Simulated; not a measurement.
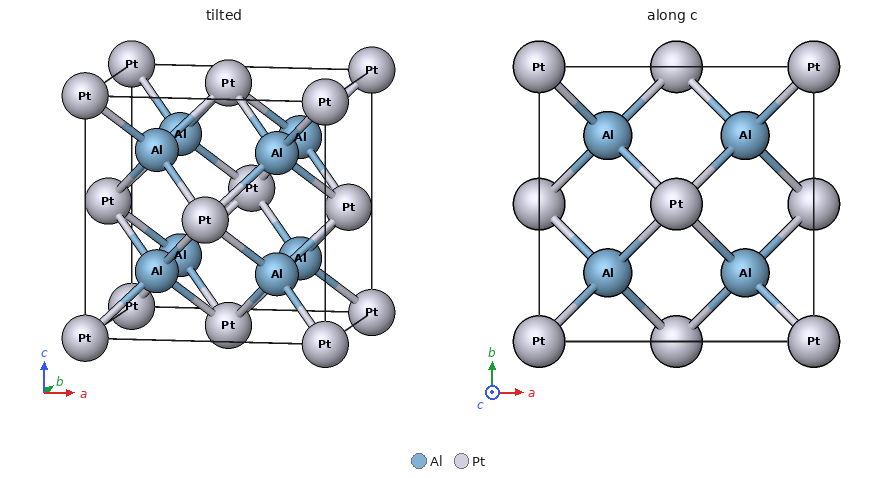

Ball-and-stick drawing of the structure, looking slightly off an axis and along the c axis. The lines enclose the conventional unit cell; boundary atoms appear with their images.

Al$_{2}$Pt, space group Fm-3m (No. 225), a = 5.95 Å, b = 5.95 Å, c = 5.95 Å, α = 90.00°, β = 90.00°, γ = 90.00°.

All computed values are from DFT PBE, scalar-relativistic, plane waves, PAW. Settings: plane waves to 420 eV, k-points about 0.13 Å⁻¹ apart, Gaussian smearing of 0.15 eV, no spin polarisation.

> Metal or not?

No gap: in this calculation bands cross the Fermi level.

> Which way would the volume go on relaxing?

The computed pressure is 0.0 GPa, close to zero.

The initial geometry was a structure as deposited in the Crystallography Open Database. Earlier steps of the study may have refined or changed the cell and positions. The program was used for an electronic-structure calculation on it.

Cost: the PBE single point behind this (9 atoms in its input) took 23 s (wall time) on 2 threads of Arm Neoverse V1, with a peak memory of 0.69 GiB. The host was shared, and the program was a development build.
